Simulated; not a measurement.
# Run report: Ti, single-point calculation (part 2 of 2)

The same run, continued: Ti (slab, 15 atoms in the cell); DFT r2SCAN, scalar-relativistic, plane waves, PAW, no spin polarisation; cutoff 500 eV, 11×5×1 k-mesh, Gaussian smearing of 0.1 eV. The structure derives from an entry of the Crystallography Open Database. It belongs to a series of runs on one base structure; here: (2 1 0) slab cut from the bulk.

Geometry of the input (Å; fractional positions):
```
3.2518  0.0000  0.0000
0.0000  7.2712  0.0000
0.0000  0.0000  25.1797
Ti 0.5000  0.7000  0.2979
Ti 0.0000  0.4000  0.3267
Ti 0.5000  0.1000  0.3556
Ti 0.0000  0.8000  0.3845
Ti 0.5000  0.5000  0.4134
Ti 0.0000  0.2000  0.4422
Ti 0.5000  0.9000  0.4711
Ti 0.0000  0.6000  0.5000
Ti 0.5000  0.3000  0.5289
Ti 0.0000  0.0000  0.5578
Ti 0.5000  0.7000  0.5866
Ti 0.0000  0.4000  0.6155
Ti 0.5000  0.1000  0.6444
Ti 0.0000  0.8000  0.6733
Ti 0.5000  0.5000  0.7021
```

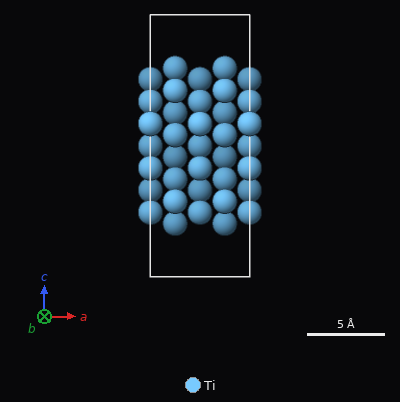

Figure 1. The structure as given in the input (spheres-only view of the 2 × 1 repeat of the cell, with the vacuum cut short, along the b axis). An atom can appear more than once, as a periodic image.

## Output, continued
```
  k-point 0: bands = ["-55.6875", "-55.6875", "-55.3601", "-55.3597", "-55.2908", "-55.2907", "-55.1293", "-55.0751", "-55.0386", "-55.0368", "-55.0335", "-55.0037", "-55.0028", "-54.9736", "-54.9334", "-31.0248", "-31.0246", "-30.8961", "-30.8958", "-30.7892", "-30.7891", "-30.6803", "-30.6789", "-30.6760", "-30.6739", "-30.6085", "-30.5998", "-30.5290", "-30.5248", "-30.4995", "-30.4893", "-30.4652", "-30.4470", "-30.4399", "-30.4171", "-30.3814", "-30.3800", "-30.3782", "-30.3498", "-30.3274", "-30.2822", "-30.2422", "-30.2183", "-30.2112", "-30.1855", "-30.1851", "-30.1666", "-30.1593", "-30.1501", "-30.1184", "-30.1127", "-30.1093", "-30.0451", "-30.0441", "-30.0228", "-30.0087", "-30.0045", "-29.9873", "-29.9621", "-29.9480", "-2.2935", "-1.4712", "-0.3696", "0.4881", "0.5244", "0.7345", "1.0007", "1.1086", "1.5233", "1.6235", "1.6267", "1.6433", "1.7160", "1.8622", "1.9380", "2.0493", "2.1698", "2.8059", "3.1841", "3.2591", "3.3850", "3.4175", "3.6235", "3.7541", "3.7686", "3.8978", "3.9362", "4.0577", "4.0594", "4.1379", "4.1768", "4.1837", "4.2072", "4.3571", "4.4313", "4.4954", "4.5094", "4.5391", "4.5473", "4.5941", "4.7482", "4.7643", "4.8005", "4.8788", "4.9073", "5.0578", "5.0912", "5.1070"]
  k-point 1: bands = ["-55.6875", "-55.6875", "-55.3600", "-55.3597", "-55.2909", "-55.2909", "-55.1250", "-55.0755", "-55.0592", "-55.0355", "-55.0196", "-55.0149", "-54.9860", "-54.9742", "-54.9369", "-31.0251", "-31.0247", "-30.9011", "-30.9006", "-30.7888", "-30.7887", "-30.6916", "-30.6823", "-30.6734", "-30.6664", "-30.6059", "-30.5954", "-30.5410", "-30.5286", "-30.5250", "-30.4693", "-30.4655", "-30.4392", "-30.4121", "-30.4065", "-30.3834", "-30.3824", "-30.3510", "-30.3402", "-30.3380", "-30.2863", "-30.2431", "-30.2255", "-30.2231", "-30.2127", "-30.1679", "-30.1674", "-30.1556", "-30.1497", "-30.1371", "-30.1134", "-30.0749", "-30.0538", "-30.0488", "-30.0198", "-30.0092", "-30.0048", "-29.9881", "-29.9703", "-29.9513", "-2.1519", "-1.3398", "-0.3310", "-0.2307", "0.3483", "0.8181", "1.0898", "1.1686", "1.4235", "1.5055", "1.6857", "1.6983", "1.7884", "1.9196", "1.9992", "2.1195", "2.2665", "2.7433", "2.9260", "3.0486", "3.4242", "3.5492", "3.6414", "3.7275", "3.7409", "3.7604", "3.8866", "3.9647", "4.1374", "4.1435", "4.1984", "4.3118", "4.3523", "4.4007", "4.4851", "4.5541", "4.5686", "4.6294", "4.6988", "4.7212", "4.8013", "4.8351", "4.8683", "4.9816", "5.0668", "5.0832", "5.1413", "5.1804"]
  k-point 2: bands = ["-55.6874", "-55.6874", "-55.3599", "-55.3597", "-55.2911", "-55.2911", "-55.1138", "-55.0879", "-55.0657", "-55.0358", "-55.0301", "-54.9981", "-54.9854", "-54.9626", "-54.9471", "-31.0256", "-31.0250", "-30.9089", "-30.9079", "-30.7881", "-30.7881", "-30.7041", "-30.6847", "-30.6745", "-30.6560", "-30.6044", "-30.5924", "-30.5621", "-30.5281", "-30.5255", "-30.4734", "-30.4621", "-30.4168", "-30.3911", "-30.3872", "-30.3839", "-30.3706", "-30.3545", "-30.3270", "-30.3182", "-30.2790", "-30.2755", "-30.2380", "-30.2256", "-30.2086", "-30.1766", "-30.1725", "-30.1664", "-30.1557", "-30.1308", "-30.1069", "-30.0665", "-30.0661", "-30.0296", "-30.0143", "-30.0115", "-30.0054", "-29.9941", "-29.9936", "-29.9523", "-1.7402", "-1.0976", "-0.9623", "-0.3526", "0.0428", "0.5843", "0.9680", "1.1829", "1.3395", "1.6645", "1.7449", "1.8625", "1.8883", "1.9655", "2.0888", "2.1400", "2.3697", "2.4179", "2.7618", "2.9519", "3.4153", "3.5405", "3.5623", "3.6327", "3.6397", "3.7671", "3.8025", "4.1354", "4.1895", "4.2224", "4.2376", "4.3601", "4.4737", "4.5385", "4.5931", "4.6572", "4.6687", "4.7456", "4.7494", "4.8153", "4.8201", "4.8937", "5.0566", "5.1382", "5.1651", "5.2462", "5.2959", "5.3542"]
  k-point 17: bands = ["-55.6731", "-55.6731", "-55.3256", "-55.3256", "-55.2970", "-55.2970", "-55.0393", "-55.0351", "-55.0270", "-55.0223", "-55.0129", "-55.0087", "-55.0057", "-54.9997", "-54.9972", "-31.0075", "-31.0070", "-30.9561", "-30.9556", "-30.8785", "-30.8782", "-30.7249", "-30.7205", "-30.6838", "-30.6684", "-30.6459", "-30.6390", "-30.6361", "-30.6308", "-30.5447", "-30.5322", "-30.4952", "-30.4855", "-30.4702", "-30.4395", "-30.4211", "-30.4128", "-30.4032", "-30.3817", "-30.3543", "-30.3278", "-30.2904", "-30.2557", "-30.2314", "-30.2182", "-30.2039", "-30.1944", "-30.1894", "-30.1651", "-30.1573", "-30.1456", "-30.1272", "-30.0760", "-30.0718", "-30.0532", "-30.0298", "-30.0177", "-29.9990", "-29.9836", "-29.9721", "0.9072", "1.1540", "1.1839", "1.3026", "1.5181", "1.5689", "1.6274", "1.6708", "1.9255", "1.9941", "2.1907", "2.3836", "2.7097", "2.8476", "3.0199", "3.0732", "3.0754", "3.1090", "3.1587", "3.2045", "3.2229", "3.2734", "3.3155", "3.3313", "3.4140", "3.4473", "3.4794", "3.5223", "3.5402", "3.5973", "3.6805", "3.6915", "3.7087", "3.7652", "3.8429", "3.9251", "3.9558", "4.0176", "4.1088", "4.1477", "4.1947", "4.2140", "4.4502", "4.8569", "4.9006", "5.0636", "5.1529", "5.5208"]
```

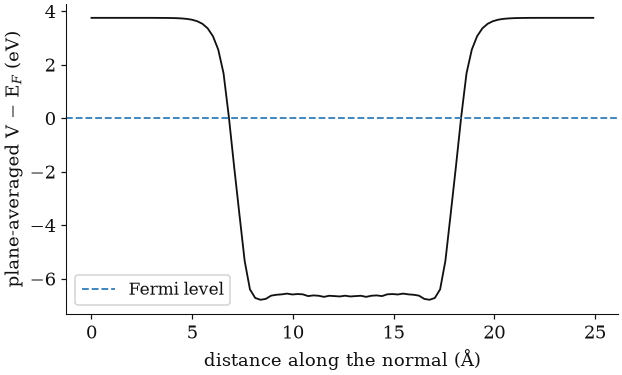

Figure 2. Plane average of the electrostatic potential energy of an electron across the cell, from the Fermi level. The vacuum level lies 3.75 eV above the Fermi level.

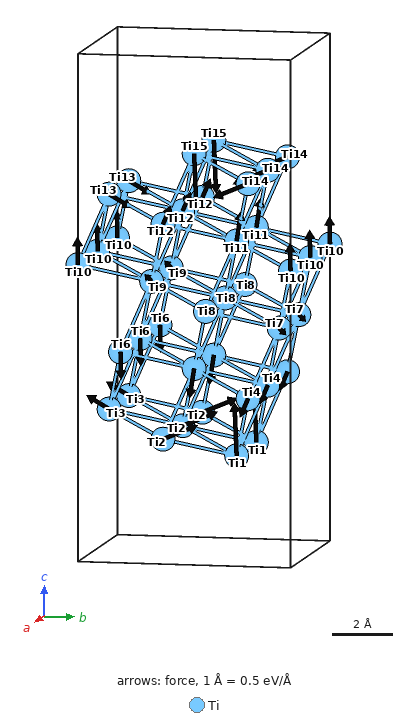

Figure 3. Forces on the atoms as black arrows (ball-and-stick view of the 2 × 1 repeat of the cell, with the vacuum cut short, seen slightly off an axis; atoms are numbered from 1 in the order of the input). The largest act on Ti1, Ti15 (0.91 eV/Å); Ti2, Ti14 (0.65 eV/Å); Ti5, Ti11 (0.52 eV/Å); Ti6, Ti10 (0.48 eV/Å), among others. The geometry is not a stationary point of this energy.

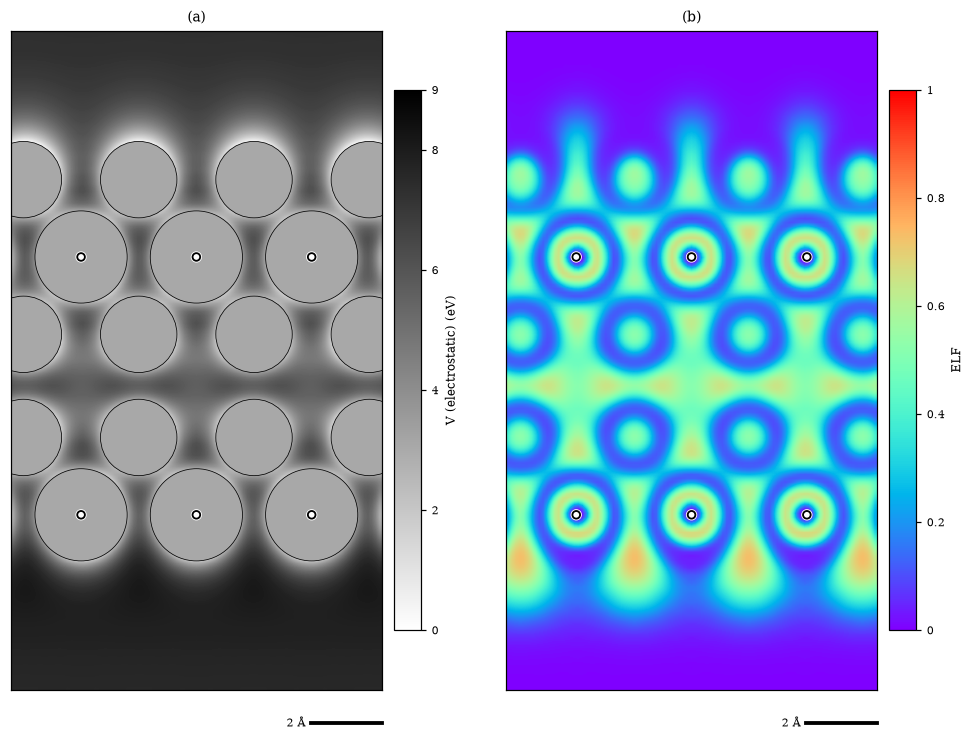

Figure 4. (a) electrostatic potential energy of an electron; (b) electron localisation function on the (010) plane of the calculation cell, a cut from vacuum to vacuum. Circles mark the nuclei in the plane (Ti). Grey discs, where drawn, cover atomic cores. The section cuts through Ti sites. The strong features right at Ti lie inside the PAW spheres (semicore, d or f shells) and say nothing about bonding. In a PAW calculation such maps are meaningful between the atoms, not at the nuclei.

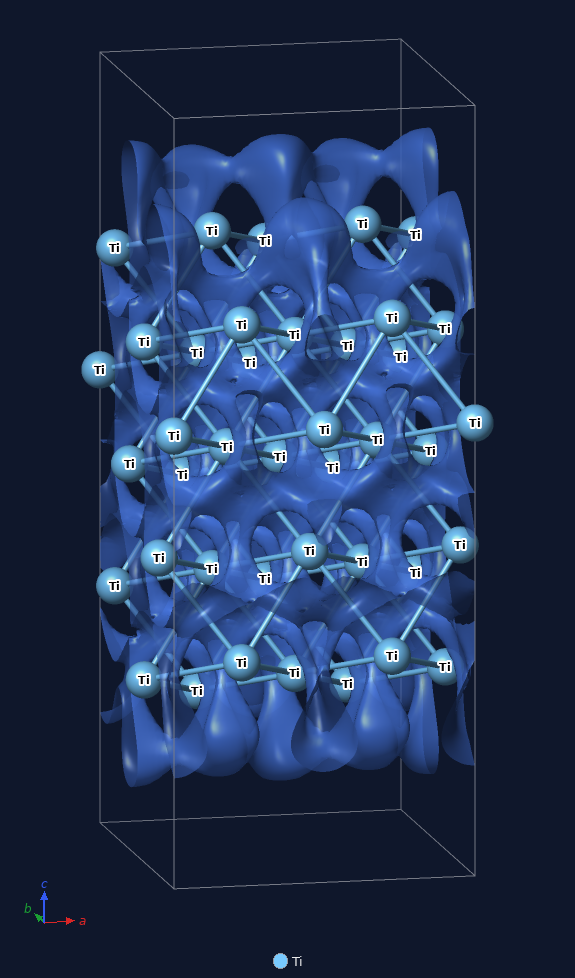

Figure 5. Isosurface of the ELF at 0.5 (blue), seen slightly off an axis. Only the valence region is drawn (cores and ρ < 0.01 e/Å³ removed). Sticks mark near contacts. The ELF exceeds this value in sheets that run through the cell in two directions, counted in one cell of 15 atoms.  Values along some short contacts: Ti–Ti (2.82 Å): the ELF is about 0.20 at the midpoint; no localised pair between them.

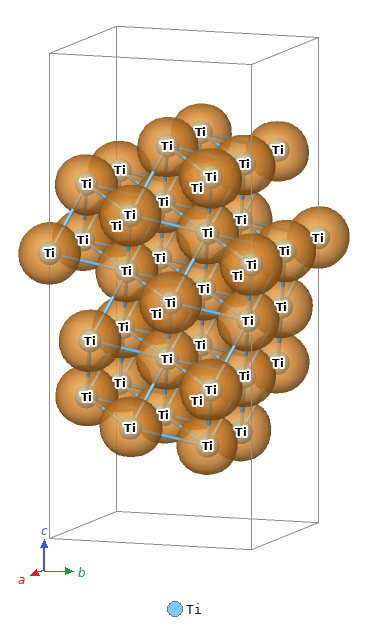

Figure 6. Isosurface of the valence charge density (pseudo) at 0.3 e/Å³ (orange), seen slightly off an axis. Sticks mark near contacts. At this value the density breaks into separate islands; it holds about 80 % of the electrons treated as valence (semicore included). It is pinched off along the Ti–Ti (2.82 Å) contacts. On the grid the lowest density along these lines, outside the cores, is 0.19 e/Å³ (Ti–Ti, 2.82 Å).

## Key numbers

| quantity | value |
| --- | --- |
| outcome | converged |
| electrons treated | 180 |
| free energy | −37557.5517 eV |
| work function, top face | 3.75 eV |
| work function, bottom face | 3.75 eV |
| Fermi energy | 3.754 eV |
| gap on the k-point mesh | none (metallic) |
| work function (upper face) | 3.75 eV |
| largest force (length of the vector) | 0.908 eV/Å |
| hardware | 4 threads of AMD EPYC (Zen 5), 32 GiB of memory available, shared host |
| wall time | 31 s (CPU time 2 min) |
| peak memory | 3 GiB |

## Remarks

Warnings of the run: the exchange-correlation potential is rough where the density is thin.
